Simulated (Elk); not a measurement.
Run report: ZrB2, density-of-states calculation

System: ZrB2 (P6/mmm, 3 atoms in the cell).
Method: DFT, LDA (Perdew-Wang), all-electron APW+lo, core hole, Dirac cores, scalar-relativistic bands, no spin polarisation (Elk 11.2.3 (patched build)).

The structure derives from an entry of the Crystallography Open Database. It belongs to a series of runs on one base structure; here: hole of 0.5 electron in 3d5/2 of atom 1 (Zr).

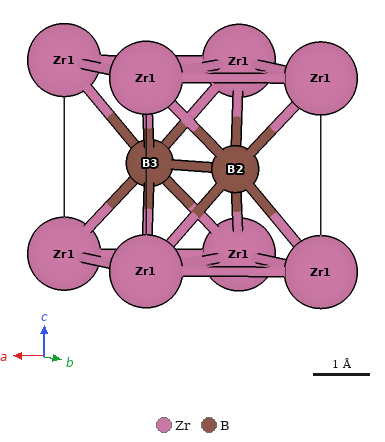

The structure as given in the input (ball-and-stick view of the cell of the calculation, seen at an oblique angle; atoms are numbered from 1 in the order of the input). Near neighbours in the crystal (not all of them lie inside the picture): Zr has 12 B at 2.54 Å and 6 Zr at 3.17 Å; B has 3 B at 1.83 Å and 6 Zr at 2.54 Å.

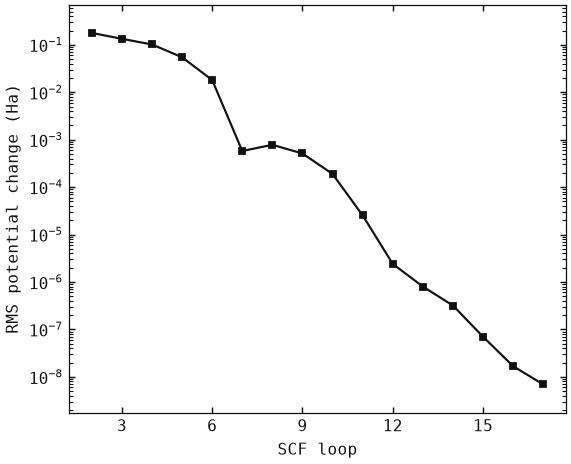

Convergence of the self-consistent field: RMS potential change against the SCF loop. The residual falls almost steadily, with no more than small rises.

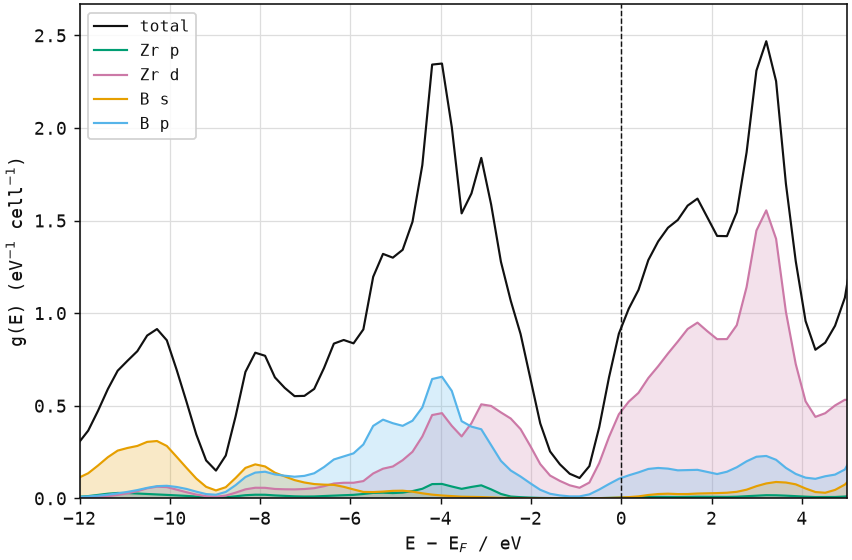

Density of states (resolved by atom and angular momentum inside the muffin-tin spheres), with energies from the Fermi level.

The input that produced these results follows, with the program's output.

### The input (elk.in)
```
tasks
  0
  10

xctype
  3

rgkmax
  7.0

gmaxvr
  12.0

lmaxapw
  8

lmaxo
  6

lmaxi
  3

nrmtscf
  1.5

nempty
  10

epspot
  1e-06

epsengy
  1e-05

maxscl
  120

lradstp
  4

swidth
  0.003

sppath
  './'

avec
  5.99043181506 0.00000000000 0.00000000000
  -2.99521590753 5.18786613149 0.00000000000
  0.00000000000 0.00000000000 6.67640239830

atoms
  2
  'Zr_h1.in'
  1
  0.000000000000 0.000000000000 0.000000000000   0.000 0.000 0.000
  'B.in'
  2
  0.333333333000 0.666666667000 0.500000000000   0.000 0.000 0.000
  0.666666667000 0.333333333000 0.500000000000   0.000 0.000 0.000

ngridk
  9 9 7

wplot
  150 100 1
  -0.45 0.75
```

Launch command:
```bash
OMP_NUM_THREADS=1 elk
```

### Standard output
```
┌─────────────────────────────────┐
│ Elk code version 11.2.3 started │
└─────────────────────────────────┘

┌──────────────────┐
│ Current task : 0 │
└──────────────────┘

Warning(gndstate): core states of species 2 leak from the muffin-tin :   0.2248647184E-03

┌───────────────────┐
│ Current task : 10 │
└───────────────────┘

Info(writedos):
 Total density of states written to TDOS.OUT

 Partial density of states written to PDOS_Sss_Aaaaa.OUT
 for all species and atoms

 Spin-quantisation axis :    0.000000000       0.000000000       1.000000000

 Eigenvalues of a random matrix symmetrised with the site
 symmetries in the Yₗₘ basis written to ELMIREP.OUT for all
 species and atoms. Degenerate eigenvalues correspond to
 irreducible representations of each site symmetry group

 Interstitial density of states written to IDOS.OUT

 Fermi energy is at zero in plots

 DOS units are states/Hartree/unit cell

┌──────────────────┐
│ Elk code stopped │
└──────────────────┘
```

### INFO.OUT (set-up, first and last loops)
```
┌─────────────────────────┐
│ Elk code version 11.2.3 │
└─────────────────────────┘

All units are atomic (Hartree, Bohr, etc.)

┌─────────────────────────────────────────────────┐
│ Ground-state run starting from atomic densities │
└─────────────────────────────────────────────────┘

Lattice vectors :
   5.990431815       0.000000000       0.000000000
  -2.995215908       5.187866131       0.000000000
   0.000000000       0.000000000       6.676402398

Reciprocal lattice vectors :
   1.048870182      0.6055654818      -0.000000000
   0.000000000       1.211130964       0.000000000
   0.000000000      -0.000000000      0.9411034465

Unit cell volume      :    207.4862849
Brillouin zone volume :    1.195501734

Muffin-tin inner radius fraction :   0.1000000000E-01

Nuclei treated as point charges

Species : 1 (Zr_h1)
 parameters loaded from : Zr_h1.in
 name : zirconium
 nuclear charge    :   -40.00000000
 electronic charge :    40.00000000
 atomic mass :    166291.1793
 muffin-tin radius :    2.370000000
 number of radial points in muffin-tin :    897
 inner part over the whole radius :   0.9671069190E-02
 number on inner part of muffin-tin    :    641
 approximate nuclear radius :   0.8202877663E-04
 number of mesh points to nuclear radius :    330
 atomic positions (lattice), magnetic fields (Cartesian) :
  1 :   0.00000000  0.00000000  0.00000000    0.00000000  0.00000000  0.00000000

Species : 2 (B)
 parameters loaded from : B.in
 name : boron
 nuclear charge    :   -5.000000000
 electronic charge :    5.000000000
 atomic mass :    19707.24742
 muffin-tin radius :    1.640000000
 number of radial points in muffin-tin :    449
 inner part over the whole radius :   0.9720543778E-02
 number on inner part of muffin-tin    :    309
 approximate nuclear radius :   0.4534157419E-04
 number of mesh points to nuclear radius :    132
 atomic positions (lattice), magnetic fields (Cartesian) :
  1 :   0.33333333 -0.33333333  0.50000000    0.00000000  0.00000000  0.00000000
  2 :  -0.33333333  0.33333333  0.50000000    0.00000000  0.00000000  0.00000000

Total number of atoms per unit cell :    3
Total muffin-tin volume :    92.71443525
 ratio of muffin-tin to unit cell volume :   0.4468460905

Spin treatment :
 spin-unpolarised

Number of Bravais lattice symmetries :   24
Number of crystal symmetries         :   24
Crystal has inversion symmetry
Real symmetric eigensolver will be used

k-point grid :      9     9     7
k-point offset :    0.000000000       0.000000000       0.000000000
k-point set is reduced with full crystal symmetry group
Total number of k-points :       48

Muffin-tin radius times maximum |G+k| :    7.000000000
 using average radius
Maximum |G+k| for APW functions       :    3.716814159
Maximum (1/2)|G+k|²                   :    6.907353747
Maximum |G| for potential and density :    12.00000000
Constant for pseudocharge density :    7
 order of it for each species :   14  14
 order of it for pair densities of each species (exact exchange by exxq0 0: 14) :   14   6
Radial integration step length :    4

G-vector grid sizes :     24    24    27
Number of G-vectors :     6085

Maximum angular momentum used for
 APW functions            :    8
 outer part of muffin-tin :    6
 inner part of muffin-tin :    3

Total nuclear charge    :   -50.00000000
Total core charge       :    31.50000000
Total valence charge    :    18.50000000
Total excess charge     :    0.000000000
Total electronic charge :    50.00000000

Effective Wigner radius, rₛ :   0.9968816313

Number of empty states         :     30
Total number of valence states :     40
Total number of core states    :     32

Third-order local-orbitals added for an l without core states : T
Total number of local-orbitals :     27

Exchange-correlation functional :      3     0     0
 Perdew-Wang/Ceperley-Alder, Phys. Rev. B 45, 13244 (1992)
 gradient requirement :    0
 local density approximation (LDA)

Smearing type :    3
 Fermi-Dirac
Smearing width :   0.3000000000E-02
Effective electronic temperature (K) :    947.3250744

Mixing type :    3
 Broyden mixing, J. Phys. A: Math. Gen. 17, L317 (1984)

Kohn-Sham potential initialised from atomic data

┌──────────────────────────────┐
│ Self-consistent loop started │
└──────────────────────────────┘

┌─────────────────┐
│ Loop number : 1 │
└─────────────────┘

Energies :
 Fermi                       :     0.35913845420213
 sum of occupied eigenvalues :     -2157.6104245813
 electron kinetic            :      3755.4034173247
 core electron kinetic       :      3678.0956418545
 Coulomb                     :     -7280.1594938845
 Coulomb potential           :     -5762.8339573613
 nuclear-nuclear             :     -446.65227272129
 electron-nuclear            :     -7912.9441309365
 Hartree                     :      1079.4369097733
 Madelung                    :     -4398.7425152038
 xc potential                :     -150.17988454468
 exchange                    :     -113.11075036856
 correlation                 :     -4.3202964487243
 electron entropic           :    -0.73312781777045E-03
 total energy                :     -3642.1878565049

Charges :
 core                        :    31.50000000
 valence                     :    18.50000000
 interstitial                :    5.242449976
 muffin-tins (core leakage)
  species : 1 (Zr_h1)
   atom 1                    :    37.00943806     (  0.9176607492E-05)
  species : 2 (B)
   atom 1                    :    3.874055981     (  0.2285830436E-03)
   atom 2                    :    3.874055981     (  0.2285830436E-03)
 total in muffin-tins        :    44.75755002
 total calculated charge     :    49.99947427
 total charge                :    50.00000000
 error                       :   0.5257291993E-03

┌─────────────────┐
│ Loop number : 2 │
└─────────────────┘

Energies :
 Fermi                       :     0.36006458109462
 sum of occupied eigenvalues :     -2157.6507687438
 electron kinetic            :      3755.5150560153
 core electron kinetic       :      3678.2339370693
 Coulomb                     :     -7280.2526130168
 Coulomb potential           :     -5762.7189440351
 nuclear-nuclear             :     -446.65227272129
 electron-nuclear            :     -7913.2486763181
 Hartree                     :      1079.6483360226
 Madelung                    :     -4398.8931409993
 xc potential                :     -150.44688072400
 exchange                    :     -113.11494175062
 correlation                 :     -4.3203755266434
 electron entropic           :    -0.74340021187044E-03
 total energy                :     -3642.1736176790

Charges :
 core                        :    31.50000000
 valence                     :    18.50000000
 interstitial                :    5.241920908
 muffin-tins (core leakage)
  species : 1 (Zr_h1)
   atom 1                    :    37.02294844     (  0.9156921859E-05)
  species : 2 (B)
   atom 1                    :    3.867565328     (  0.2286622886E-03)
   atom 2                    :    3.867565328     (  0.2286622886E-03)
 total in muffin-tins        :    44.75807909
 total calculated charge     :    49.99947697
 total charge                :    50.00000000
 error                       :   0.5230279480E-03

RMS change in Kohn-Sham potential (target) :   0.1779820086     (  0.1000000000E-05)
Absolute change in total energy (target)   :   0.1423882585E-01 (  0.1000000000E-04)

[... loops left out ...]

┌──────────────────┐
│ Loop number : 17 │
└──────────────────┘

Energies :
 Fermi                       :     0.46830783188240
 sum of occupied eigenvalues :     -2154.5112495850
 electron kinetic            :      3759.2930271216
 core electron kinetic       :      3678.4869270098
 Coulomb                     :     -7283.1963492859
 Coulomb potential           :     -5758.0189410603
 nuclear-nuclear             :     -446.65227272129
 electron-nuclear            :     -7923.9903266665
 Hartree                     :      1087.4462501018
 Madelung                    :     -4404.1868787558
 xc potential                :     -155.78533564633
 exchange                    :     -113.27370937688
 correlation                 :     -4.3239598930419
 electron entropic           :    -0.64569028414838E-03
 total energy                :     -3641.5016371246

Charges :
 core                        :    31.50000000
 valence                     :    18.50000000
 interstitial                :    5.189072696
 muffin-tins (core leakage)
  species : 1 (Zr_h1)
   atom 1                    :    37.55173240     (  0.8584300410E-05)
  species : 2 (B)
   atom 1                    :    3.629597453     (  0.2248647212E-03)
   atom 2                    :    3.629597453     (  0.2248647212E-03)
 total in muffin-tins        :    44.81092730
 total calculated charge     :    49.99954239
 total charge                :    50.00000000
 error                       :   0.4576080001E-03

RMS change in Kohn-Sham potential (target) :   0.6902174847E-08 (  0.1000000000E-05)
Absolute change in total energy (target)   :   0.2114970812E-05 (  0.1000000000E-04)

Convergence targets achieved

┌──────────────────┐
│ Loop number : 18 │
└──────────────────┘

Energies :
 Fermi                       :     0.46830783668403
 sum of occupied eigenvalues :     -2154.5112494999
 electron kinetic            :      3759.2930271646
 core electron kinetic       :      3678.4869268615
 Coulomb                     :     -7283.1963492590
 Coulomb potential           :     -5758.0189409767
 nuclear-nuclear             :     -446.65227272129
 electron-nuclear            :     -7923.9903267020
 Hartree                     :      1087.4462501642
 Madelung                    :     -4404.1868787706
 xc potential                :     -155.78533568773
 exchange                    :     -113.27370937952
 correlation                 :     -4.3239598932049
 electron entropic           :    -0.64569027203820E-03
 total energy                :     -3641.5016370574

Charges :
 core                        :    31.50000000
 valence                     :    18.50000000
 interstitial                :    5.189072702
 muffin-tins (core leakage)
  species : 1 (Zr_h1)
   atom 1                    :    37.55173239     (  0.8584302350E-05)
  species : 2 (B)
   atom 1                    :    3.629597454     (  0.2248647184E-03)
   atom 2                    :    3.629597454     (  0.2248647184E-03)
 total in muffin-tins        :    44.81092730
 total calculated charge     :    49.99954239
 total charge                :    50.00000000
 error                       :   0.4576079828E-03

┌──────────────────────────────┐
│ Self-consistent loop stopped │
└──────────────────────────────┘

Warning : core states of species 2 leak from the muffin-tin :   0.2248647184E-03

Wrote STATE.OUT
```

### File EVALCORE.OUT
```
Species :    1 (Zr_h1), atom :    1
 n =  1, l =  0, k =  1 :   -653.6074314
 n =  2, l =  0, k =  1 :   -90.41290612
 n =  2, l =  1, k =  1 :   -82.81020770
 n =  2, l =  1, k =  2 :   -79.66071235
 n =  3, l =  0, k =  1 :   -14.50553200
 n =  3, l =  1, k =  1 :   -11.67616120
 n =  3, l =  1, k =  2 :   -11.16797647
 n =  3, l =  2, k =  2 :   -6.170192617
 n =  3, l =  2, k =  3 :   -6.076488610

Species :    2 (B), atom :    1
 n =  1, l =  0, k =  1 :   -5.846212727

Species :    2 (B), atom :    2
 n =  1, l =  0, k =  1 :   -5.846212727
```

### Key numbers

| quantity | value |
| --- | --- |
| outcome | converged |
| space group (tolerance 0.01 Å) | P6/mmm (191) |
| total energy | −3641.501637 hartree |
| Fermi energy | 0.468308 hartree |
| hardware | 1 thread of Intel Xeon @ 2.90GHz (Ice Lake), 64 GiB of memory available, shared host |
| wall time | 32 s |
| peak memory | 0.06 GiB |

### Notes

The program warns: core states of species 2 leak from the muffin-tin.
